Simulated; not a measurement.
Given this structure:

```
CELL_PARAMETERS angstrom
3.33410 0.00000 0.00000
-1.66705 2.88742 0.00000
0.00000 0.00000 10.90844
ATOMIC_POSITIONS crystal
In 0.00000 0.00000 0.99945
Ga 0.66667 0.33333 0.25896
Ga 0.66667 0.33333 0.73779
Ga 0.00000 0.00000 0.49828
N 0.66667 0.33333 0.07942
N 0.66667 0.33333 0.55596
N 0.00000 0.00000 0.31652
N 0.00000 0.00000 0.79543
```

Q: Characterise the structure given above.

A: Its composition is InGa$_{3}$N$_{4}$. The symmetry is that of P3m1 (No. 156), on a primitive hexagonal lattice. With Z = 1, the cell contains 1 In, 3 Ga, 4 N. Each In atom has four N in a distorted tetrahedral arrangement at 2.11 to 2.23 Å around it. The coordination shell of Ga holds four N in a tetrahedral arrangement at 1.96 to 2.03 Å. The coordination, counted out to bonding distance, is N 4. The bonds build a three-dimensional framework.

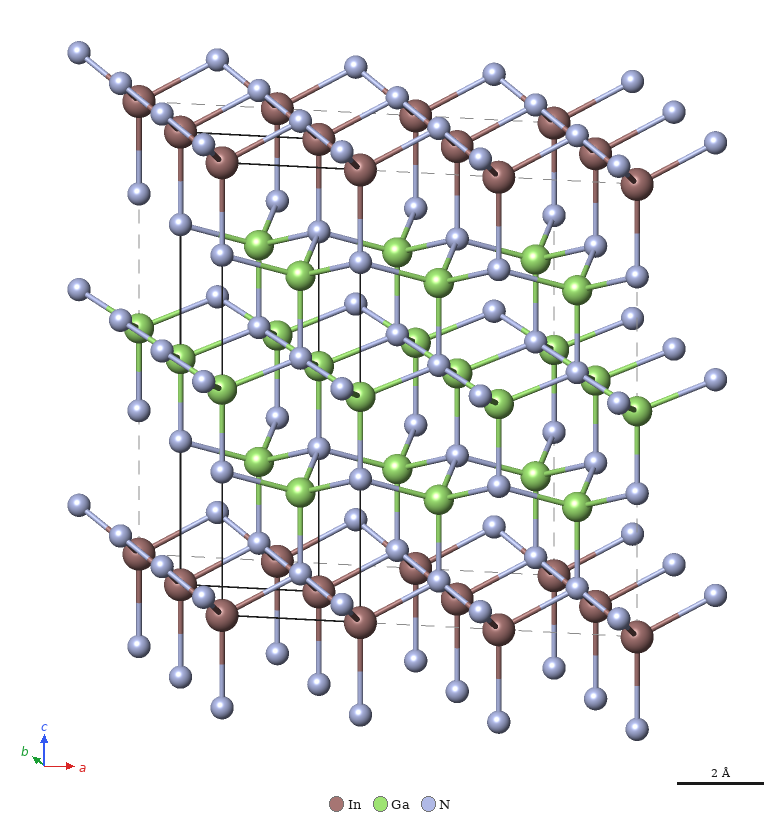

The image is a ball-and-stick drawing of a crystal, viewed slightly off an axis. A 3×2×1 array of cells is drawn; the conventional unit cell has the solid edges. Some neighbours outside the box are added. Colours: indium brown, gallium green, nitrogen light blue.

The structure comes from a structure listed in the Materials Project. It was relaxed at fixed volume with DFT r2SCAN, scalar-relativistic, plane waves, PAW.

At this level of theory the run's own cell isn't at rest (stretched, at -9 GPa), so its distances can differ from those at equilibrium, the more so the softer the solid.

Timing: the r2SCAN fixed-volume relaxation behind this (8 atoms in its input) took 56 s of wall time on 2 threads of Intel Xeon 6975P-C (Granite Rapids), with a peak memory of 0.8 GiB. The command was `dft run input.yaml --threads 2 --pin off --max-ram 5120MiB --backend cpu --events-out ev --progress --plain --runs-dir out`. The host was shared with other jobs. The program was a development build.
